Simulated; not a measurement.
## Electronic structure of MoC in real space

```yaml
crystal:
  lattice:
    - [-2.91641, 0.00000, 0.00000]
    - [1.45821, -2.52569, 0.00000]
    - [0.00000, 0.00000, 8.47184]
  atoms:
    - { symbol: Mo, position: [0.00000, 0.00000, 0.00000] }
    - { symbol: Mo, position: [0.00000, 0.00000, 0.33333] }
    - { symbol: Mo, position: [0.00000, 0.00000, 0.66667] }
    - { symbol: C, position: [0.66667, 0.33333, 0.16667] }
    - { symbol: C, position: [0.66667, 0.33333, 0.50000] }
    - { symbol: C, position: [0.66667, 0.33333, 0.83333] }
```

Space group P-6m2; a structure from a database of computed crystals, not necessarily the ambient phase; computed without spin polarisation.

The calculation used an electronic-structure code, DFT PBE, scalar-relativistic, plane waves, PAW.

The density is the valence pseudo-density of a PAW calculation; it isn't the true density close to the nuclei.

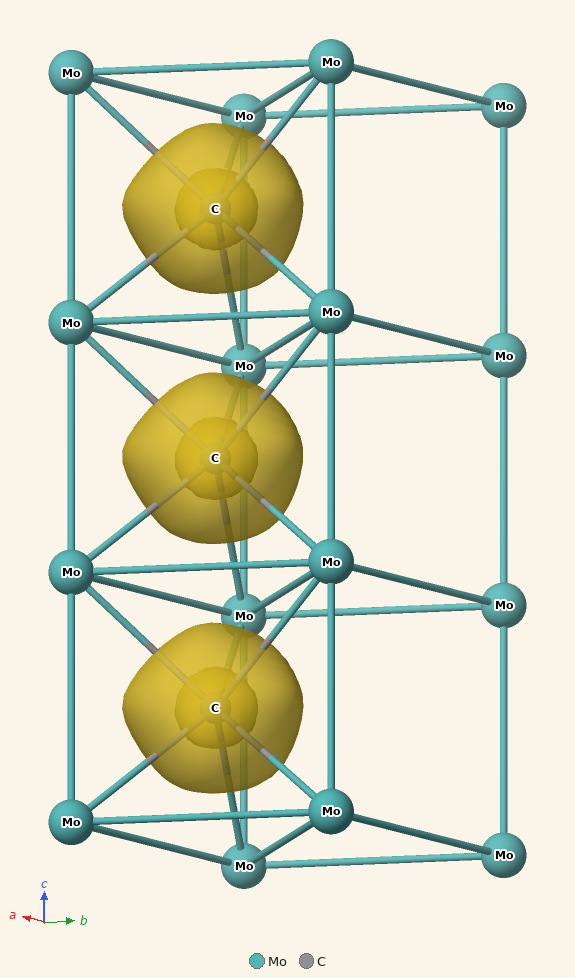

Figure 1. Isosurface of the electron localisation function at 0.6 (yellow), seen at an oblique angle. Only the valence region is drawn (cores and ρ < 0.01 e/Å³ removed). Sticks mark near contacts.

### Where are the electrons localised?

The surface consists of three regions wrapped around C (the valence shell of each), counted in one cell of 6 atoms. Regions shared between cells count once. Profiles from the grid: Mo–C (2.20 Å): the ELF peaks at about 0.80 in the valence shell of C, 0.7 Å from its nucleus, and is about 0.30 at the midpoint. Mo–Mo (2.82 Å): the ELF is about 0.25 at the midpoint: no shared electron pair shows on this line.

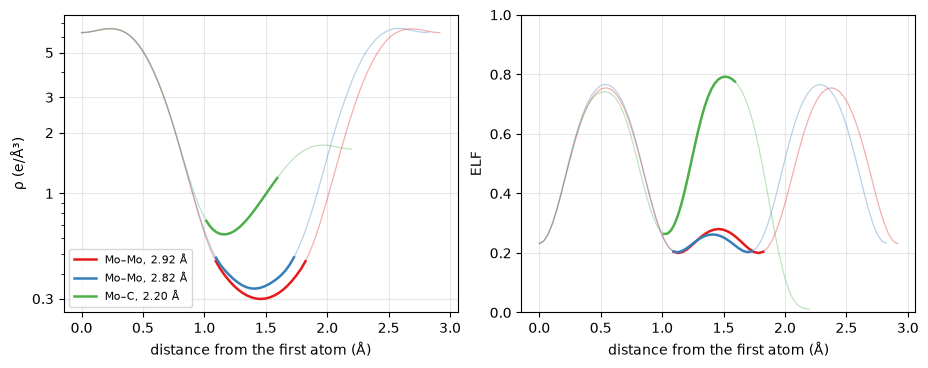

Figure 2. Valence pseudo-density and electron localisation function along straight lines between neighbouring atoms. Thin, pale parts lie inside the atomic spheres.

### Compare the contacts.

Mo–Mo (2.92 Å): the density is about 0.3 e/Å³ at the midpoint; the ELF is about 0.30 at the midpoint; no shared electron pair shows on this line.
Mo–Mo (2.82 Å): ρ is about 0.34 e/Å³ halfway; the ELF is about 0.25 at the midpoint (no localised pair shows between them).
Mo–C (2.20 Å): the density is about 0.64 e/Å³ at the midpoint; the ELF peaks at about 0.80 in the valence shell of C, 0.7 Å from its nucleus, and is about 0.30 at the midpoint.

### Does the calculation give a band gap?

It is metallic or semimetallic at this level of theory: no gap opens.

Time and hardware: the PBE single point behind this (6 atoms in its input) took 14 s of wall time on 2 threads of Arm Neoverse V1, with a peak memory of 0.47 GiB. The command was `dft run input.yaml --threads 2 --pin off --max-ram 4096MiB --backend cpu --events-out ev --progress --plain --runs-dir out`. The host was shared, so the time is rough. The program was a development build.
